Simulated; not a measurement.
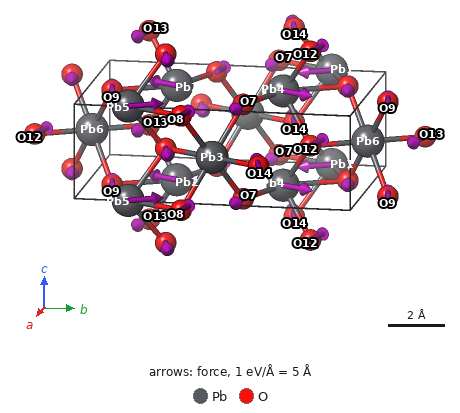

Starting geometry of solid Pb$_{3}$O$_{4}$ (built on the database structure type) with the computed forces as purple arrows. Style: ball-and-stick. Shown: the cell of the calculation, slightly off an axis.

Level of theory: DFT, r2SCAN, plane waves, PAW. Set-up: plane-wave cutoff 500 eV; k-point mesh 4 × 2 × 6; occupations fermi dirac; smearing width 0.02 eV; no spin polarisation; cell and atoms relaxed; force threshold 0.005 eV/Å.

Question: Is this structure relaxed? If not, where do the atoms go?

Answer: It isn't relaxed: the largest force vector, on O atoms, is 0.30 eV/Å. Measured relative to the changing cell, the final displacements run against the starting forces (cosine between the two patterns −0.40). After 6 accepted moves (8 points after the start) the energy has fallen by 10.6 meV per atom. Largest force component: 0.29 eV/Å at the start, 0.0021 eV/Å at the end. The pressure goes from −4.03 to 0.01 GPa. At 2 points the geometry stayed and the basis and grid were re-selected for the new cell (energy shift of 0.3 meV per atom at most each time). The largest moves relative to the cell, 0.045 Å, are those of Pb atoms. By element the largest moves are Pb 0.045 Å, O 0.029 Å. The drawn cell changes as follows: a 7.066 → 6.960 Å (−1.5 %), b 10.151 → 9.944 Å (−2.0 %), c 3.506 → 3.449 Å (−1.6 %); the volume changes by −5.1 %. Some distances before and after: O–Pb 2.579 → 2.535 Å, O–Pb 2.270 → 2.234 Å, O–Pb 2.193 → 2.162 Å, O–Pb 2.345 → 2.315 Å. The space group stays Pbam (No. 55). Cost: 26 s on 1 × NVIDIA H100 80GB HBM3 with 2 threads of AMD EPYC 7R13 Processor (Zen 3), on a shared host, peak memory 1.3 GiB.
